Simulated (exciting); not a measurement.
# Sn: 7 runs along one coordinate

System: Sn (Fd-3m, 2 atoms in the cell).
Method: Kohn-Sham DFT of a periodic cell, PBEsol, all-electron LAPW+lo, shipped species files, no spin polarisation (exciting sodium).

The 7 runs differ only in the geometry, by an even scaling of the cell at fixed fractional positions. The structure derives from an entry of the Crystallography Open Database.

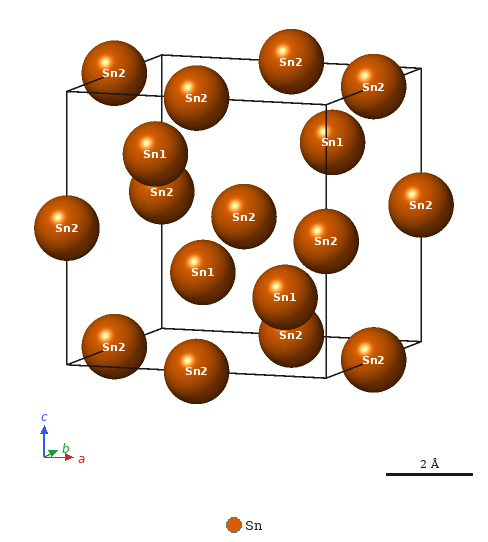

Figure 1. The structure of run 4 (spheres-only view of the cell 4 times as large as that of the calculation, set on its symmetry axes, seen slightly off an axis; atoms are numbered from 1 in the order of the input). An atom can appear more than once, as a periodic image.

**Input of run 4**
```
<input>
  <title>Sn</title>
  <structure speciespath="./" tshift="false">
    <crystal scale="1">
      <basevect>0.000000000000 6.110132359031 6.110132359031</basevect>
      <basevect>6.110132359031 0.000000000000 6.110132359031</basevect>
      <basevect>6.110132359031 6.110132359031 0.000000000000</basevect>
    </crystal>
    <species speciesfile="Sn.xml" rmt="2.3">
      <atom coord="0.750000000000 0.750000000000 0.750000000000"/>
      <atom coord="0.500000000000 0.500000000000 0.500000000000"/>
    </species>
  </structure>
  <groundstate do="fromscratch" ngridk="7 7 7" rgkmax="9" gmaxvr="14" lmaxapw="10" lmaxmat="10" lmaxvr="8" xctype="GGA_PBE_SOL" stype="Fermi Dirac" swidth="0.00183747" nempty="10" ValenceRelativity="iora*" epsengy="1e-05" epspot="1e-05" maxscl="60" tforce="true" outputlevel="normal"/>
  <properties>
    <chargedensityplot>
      <plot3d>
        <box grid="23 23 23">
          <origin coord="0 0 0"/>
          <point coord="1 0 0"/>
          <point coord="0 1 0"/>
          <point coord="0 0 1"/>
        </box>
      </plot3d>
    </chargedensityplot>
    <elfplot>
      <plot3d>
        <box grid="23 23 23">
          <origin coord="0 0 0"/>
          <point coord="1 0 0"/>
          <point coord="0 1 0"/>
          <point coord="0 0 1"/>
        </box>
      </plot3d>
    </elfplot>
    <exccplot>
      <plot3d>
        <box grid="23 23 23">
          <origin coord="0 0 0"/>
          <point coord="1 0 0"/>
          <point coord="0 1 0"/>
          <point coord="0 0 1"/>
        </box>
      </plot3d>
    </exccplot>
  </properties>
</input>
```

Command:
```bash
OMP_NUM_THREADS=1 exciting_smp
```

Run 6 has the same physical settings and fractional positions; its lattice vectors (Å) are:
```
   0.000000    3.275892    3.275892
   3.275892    0.000000    3.275892
   3.275892    3.275892    0.000000
```

**Results, with one run withheld**

| run | volume per atom (Å³) | free energy per atom, from the lowest run given (meV) |
| --- | --- | --- |
| 1 | 31.775 | 44.90 |
| 2 | 32.451 | 26.28 |
| 3 | 33.127 | 13.14 |
| 4 | 33.803 | 4.60 |
| 5 | 34.479 | 0.00 |
| 6 | 35.155 | ? |
| 7 | 35.831 | 2.10 |

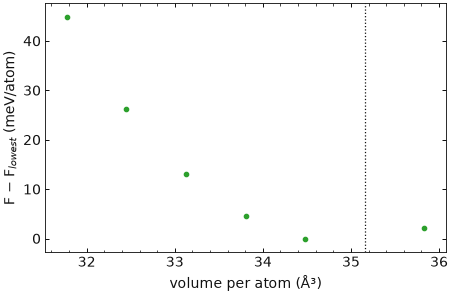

Figure 2. Free energy per atom of the runs given; the dotted line marks run 6.

What should run 6 give?

A cubic polynomial in V^(−2/3) (the Birch–Murnaghan form), fitted to the 6 runs given, misses them by at most 0.09 meV per atom. With x = V^(−2/3) − 0.09616 Å⁻², it reads F = 7.3775 + 6280.7 x + 1.2249e+06 x² + 4.5939e+06 x³ (meV per atom). At run 6 it gives −0.59 meV per atom, and the run itself gives −0.46. The fit has its minimum at 34.944 Å³ per atom, where V d²F/dV² gives 42.4 GPa: the bulk modulus at this level, since symmetry fixes the shape and the positions.

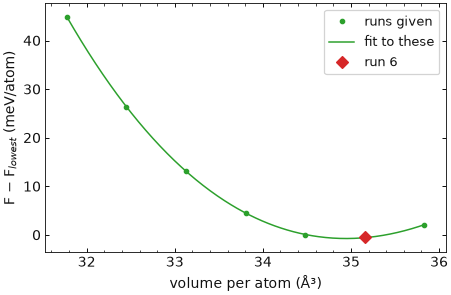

Figure 3. The fit and the withheld run.

**Some lines of the output (run 6)**
```
[...]
 Total energy                               :    -12352.69640942
 DOS at Fermi energy (states/Ha/cell)       :         9.35114034
 Absolute change in total energy   (target) :  0.284530E-04  ( 0.100000E-04)
 Total energy                               :    -12352.69638230
 DOS at Fermi energy (states/Ha/cell)       :         9.35114293
 Absolute change in total energy   (target) :  0.271160E-04  ( 0.100000E-04)
 Total energy                               :    -12352.69638120
 DOS at Fermi energy (states/Ha/cell)       :         9.35114280
 Absolute change in total energy   (target) :  0.109892E-05  ( 0.100000E-04)
 Total energy                               :    -12352.69638273
 DOS at Fermi energy (states/Ha/cell)       :         9.35114310
 Absolute change in total energy   (target) :  0.152972E-05  ( 0.100000E-04)
 Total energy                               :    -12352.69638312
 DOS at Fermi energy (states/Ha/cell)       :         9.35114313
```

Wall times with 2 atoms in the input: PBEsol equation of state (6 runs), 1.8 to 2.9 min each; PBEsol single point, 2.8 min. They ran on one thread of Arm Neoverse V2. Each time covers all that its run computed. The hosts were shared, so the times are rough.
